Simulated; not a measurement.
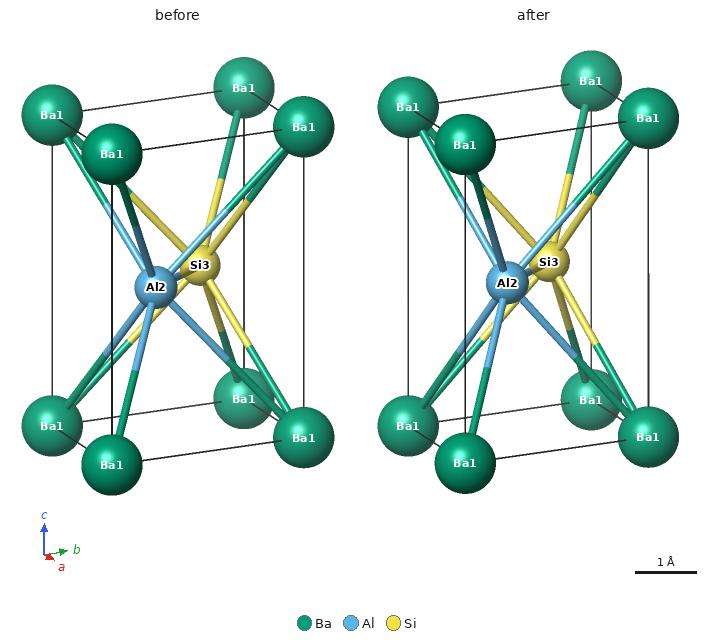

Left: solid BaAlSi (set up in P-6m2). Right: the same structure after one change, at the same scale. Style: ball-and-stick. Shown: the cell of the calculation, slightly off an axis.

Method: DFT PBE, scalar-relativistic, plane waves, PAW. Settings: plane-wave cutoff 420 eV; k-point mesh 12 × 12 × 8; occupations gaussian; smearing width 0.1 eV; no spin polarisation.

What distinguishes the right structure from the left one?

Answer. Biaxial strain in the a–b plane, −4.5 %, is applied. The c axis and the atoms are relaxed.

How do the computed properties respond?

Answer. It costs 54.3 meV per atom. Pressure: 0.0 GPa before, 5.0 GPa after. The principal stresses (compression positive) are 0.0 GPa along c and 7.5 GPa across it. The volume changes by −6.5 %, with a = b 4.318 → 4.124 Å (−4.5 %), c 5.167 → 5.299 Å (+2.5 %). No atom moves by more than 0.005 Å relative to the cell. Some distances before and after: Al–Si 2.493 → 2.381 Å, Ba–Si 3.590 → 3.562 Å, Al–Ba 3.590 → 3.562 Å. The space group stays P-6m2 (No. 187).

Wall times with 3 atoms in the input, where recorded: PBE single point, 14 s; PBE cell relaxation, 36 s. They ran on one thread (processor not recorded). This isn't a like-for-like benchmark. The program was a development build.
